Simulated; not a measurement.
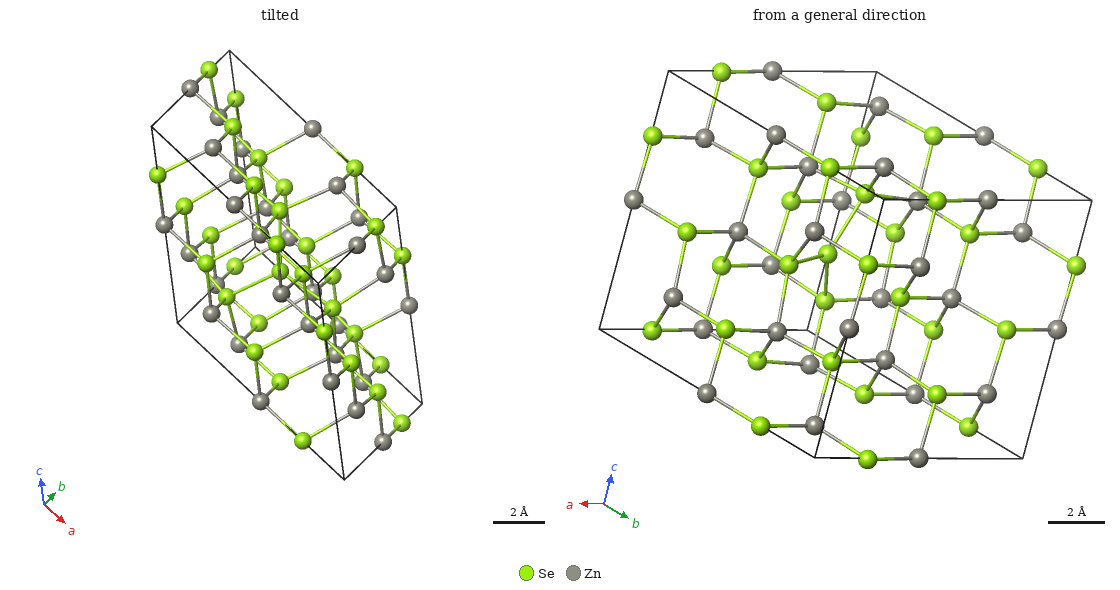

Drawn in the ball-and-stick manner and seen slightly off an axis and from a general direction. Thin lines show the supercell, with boundary atoms drawn in all their periodic places. The host is ZnSe, in a cell of 32 sites, and the cell is neutral.

**Name the defect and give its surroundings.**

Selenium on a zinc site (an antisite). It is bonded to three Se in a trigonal planar arrangement at about 2.6 Å.

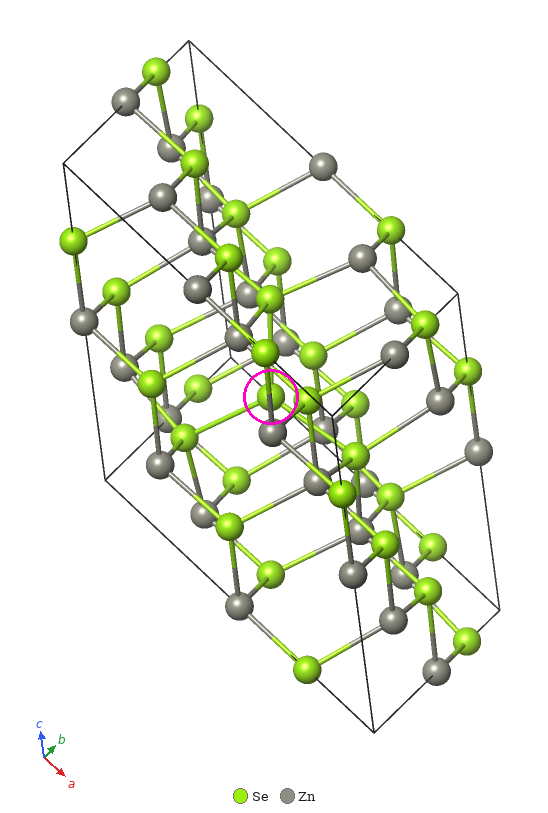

The same cell with a ring at the defect's site.

The atoms were relaxed in the host's cell with DFT PBE, scalar-relativistic, plane waves, PAW.

Cost: the PBE relaxation behind this (32 atoms in its input) took 6.9 min of wall time on 4 threads of Arm Neoverse V2, with a peak memory of 3.8 GiB. The machine was shared, so the time is rough. The program was a development build.
